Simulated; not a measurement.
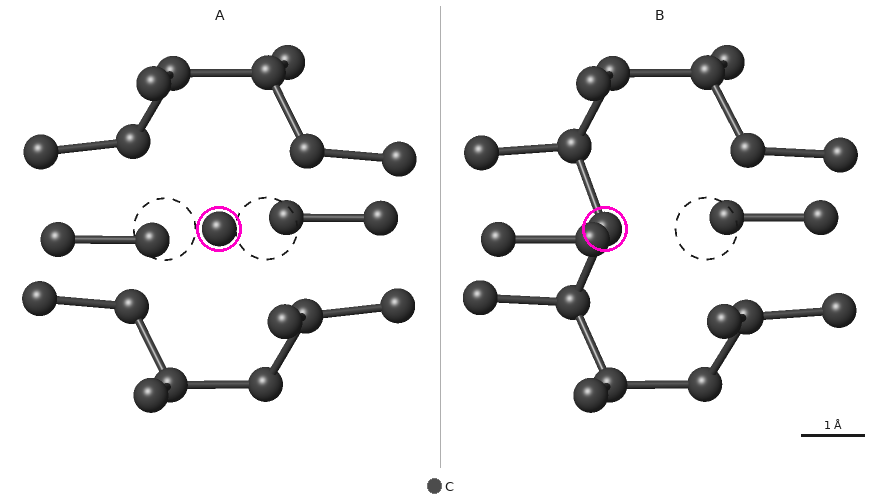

A vacancy jump of carbon in C (Fd-3m phase), in a neutral cell with 15 atoms, whose images lie 5.1 Å apart. One frame is the relaxed vacancy; in the other the neighbouring C atom (ringed) was set half-way along its jump of 1.55 Å and all atoms were relaxed in the symmetry of that start. Dashed circles mark empty sites. A ball-and-stick model of the slice 3.8 Å thick through the jump, out to 3.6 Å from its middle, seen across the jump.

All numbers below come from DFT PBE, scalar-relativistic, plane waves, PAW. Set-up: plane-wave cutoff 420 eV; k-point mesh 4 × 4 × 4; occupations gaussian; smearing width 0.05 eV; no spin polarisation; atoms relaxed in a fixed cell; force threshold 0.02 eV/Å.

Question: What does the half-way point cost?

Answer: Frame A is the half-way start after relaxation. It lies 3.19 eV above the relaxed vacancy. The atom stays half-way, on the straight line. The symmetry of the start was kept and can hold it there, so for a path with one hump at the middle this is the barrier or an upper bound to it. There it has 6 C as nearest neighbours, the closest at 2.02 Å. Both cells are metallic on the mesh.

Limits of the set-up: the periodic images lie only 5.1 Å apart, so the values are limited by the cell's size.

Time and hardware: of two of the runs behind this (PBE relaxation; inputs of 15 atoms), the shorter took 4.9 s of wall time and the longer 5 s, on 4 threads of Intel Xeon Platinum 8488C (Sapphire Rapids). Launch command: `dft run input.yaml --threads 4 --pin off --max-ram 9216MiB --backend cpu --events-out ev --progress --plain --runs-dir out`. The hosts were shared with other jobs. The program was a development build.
